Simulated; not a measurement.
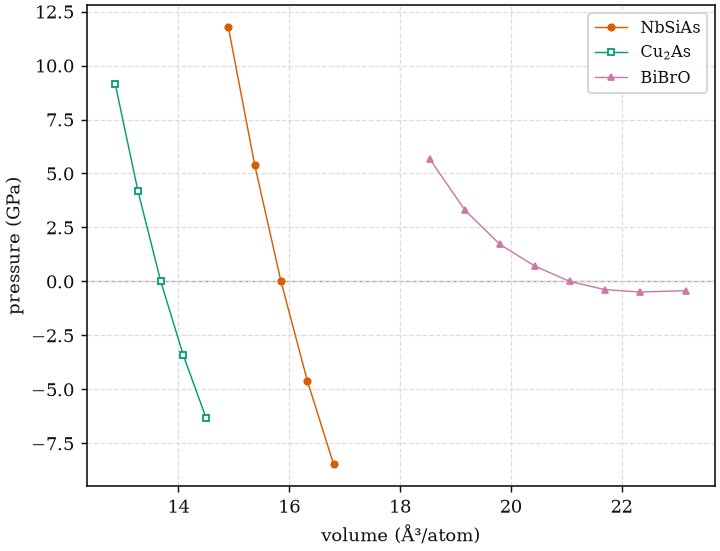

Plotted: pressure against volume, with one curve for each compound, for BiBrO, Cu₂As and NbSiAs (all in space group P4/nmm (No. 129)).

Computed with an electronic-structure code: third-order Birch-Murnaghan fit to density functional energies at scaled volumes of the given relaxed cell, shape and atoms relaxed at each volume (as far as symmetry leaves them free); energies count from the fitted minimum; plane waves with PAW datasets, Γ-centred k mesh. Level: PBEsol, no spin polarisation.

```
    setting     value
wave cutoff    420 eV
occupations  Gaussian
```

Settings that differ: NbSiAs: k mesh 10×10×6, smearing width 0.1 eV; Cu2As: k mesh 10×10×6, smearing width 0.1 eV; BiBrO: k mesh 8×8×4, smearing width 0.02 eV.

**Order the curves by fitted equilibrium volume, smallest first.**

Cu₂As 13.68, NbSiAs 15.85, BiBrO 21.09 Å³/atom.

**Order the curves by fitted bulk modulus, smallest first.**

BiBrO 15, Cu₂As 126, NbSiAs 166 GPa.

**For NbSiAs: what does the pressure do across the range?**

It falls from 11.78 GPa at volume 14.900 Å³/atom to −8.48 GPa at 16.802 Å³/atom, and changes sign near 15.85 Å³/atom.

**For Cu₂As: how does the pressure vary with volume?**

It falls from 9.16 GPa at volume 12.857 Å³/atom to −6.32 GPa at 14.498 Å³/atom, and changes sign near 13.68 Å³/atom.

**For BiBrO: what does the pressure do across the range?**

It goes from 5.67 GPa at volume 18.537 Å³/atom to −0.43 GPa at 23.172 Å³/atom, not monotonically, with a low of −0.49 GPa at 22.329 Å³/atom, and changes sign near 21.07 Å³/atom.

Caveats: pressure derivative unusual (BiBrO).

Wall times with 6 atoms in the input, where recorded: PBEsol fixed-volume relaxation (15 runs), 53 s to 2.1 min each on one thread; PBEsol cell relaxation (3 runs), 30 s to 3.7 min each on 1 to 4 threads. They ran on Arm Neoverse V1 or Arm Neoverse V2. Launch command of the longest: `dft run input.yaml --threads 1 --pin off --max-ram 2560MiB --backend cpu --events-out ev --progress --plain --runs-dir out`. Each time covers all that its run computed. The hosts were shared, so the times are rough. The program was a development build.
